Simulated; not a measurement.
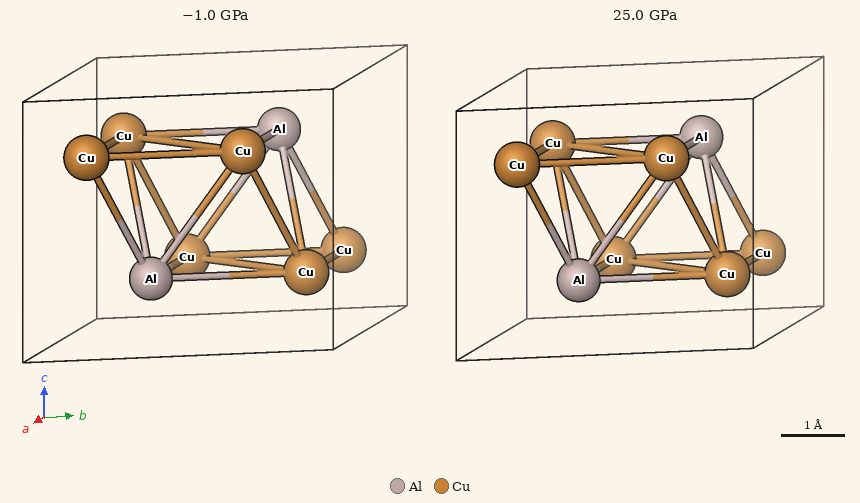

Solid AlCu3 (set up in P6_3/mmc), relaxed (cell and atoms) at several target pressures. The picture shows the first and the last member. The picture is a ball-and-stick view of the cell of the calculation, seen slightly off an axis.

Computed with an electronic-structure code: DFT r2SCAN, scalar-relativistic, plane waves, PAW. Settings: plane-wave cutoff 500 eV; k-point mesh 12 × 12 × 8; occupations gaussian; smearing width 0.1 eV; no spin polarisation; cell and atoms relaxed; force threshold 0.008 eV/Å.

```json
{"pressure (GPa)": "−1.0", "volume (Å³/atom)": "12.135", "a (Å)": "5.167", "c (Å)": "4.198"}
{"pressure (GPa)": "0.0", "volume (Å³/atom)": "12.050", "a (Å)": "5.155", "c (Å)": "4.189"}
{"pressure (GPa)": "1.0", "volume (Å³/atom)": "?", "a (Å)": "?", "c (Å)": "?"}
{"pressure (GPa)": "4.0", "volume (Å³/atom)": "11.752", "a (Å)": "5.112", "c (Å)": "4.154"}
{"pressure (GPa)": "12.0", "volume (Å³/atom)": "11.266", "a (Å)": "5.040", "c (Å)": "4.096"}
{"pressure (GPa)": "25.0", "volume (Å³/atom)": "10.653", "a (Å)": "4.947", "c (Å)": "4.021"}
```

Fill in the missing row.

Murnaghan's form V = V₀(1 + B′P/B₀)^(−1/B′), with V₀ = 12.050 Å³ from the row at zero pressure, fits the other rows with B₀ = 152 GPa and B′ = 4.47 (largest miss 0.004 Å³). At 1.0 GPa it gives 12.050 × (1 + 4.47 × 1.0/152)^(−1/4.47) = 11.972 Å³ per atom. The calculation gives 11.975 Å³/atom (a = 5.144 Å, c = 4.180 Å). The estimate is 0.003 Å³/atom too low. From the first member to the last: Cu–Cu 2.602 → 2.488 Å, Al–Cu 2.581 → 2.471 Å, Cu–Cu 2.569 → 2.461 Å.

The whole series:

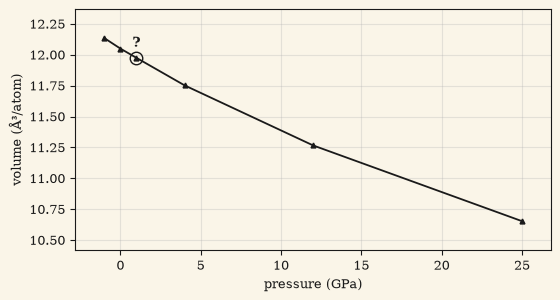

Whether another phase lies lower wasn't checked.

Cost: 6 of the runs behind this (inputs of 8 atoms) took 2 to 4.7 min of wall time each (median 4.1 min), on 2 threads of Intel Xeon at 2.5 GHz (Skylake/Cascade Lake) or virtual AMD Turin (Zen 5). For example: r2SCAN cell relaxation, 2 min. Launch command: `dft run input.yaml --threads 2 --pin off --max-ram 5120MiB --backend cpu --events-out ev --progress --plain --runs-dir out`. The hosts were shared, and the program was a development build.
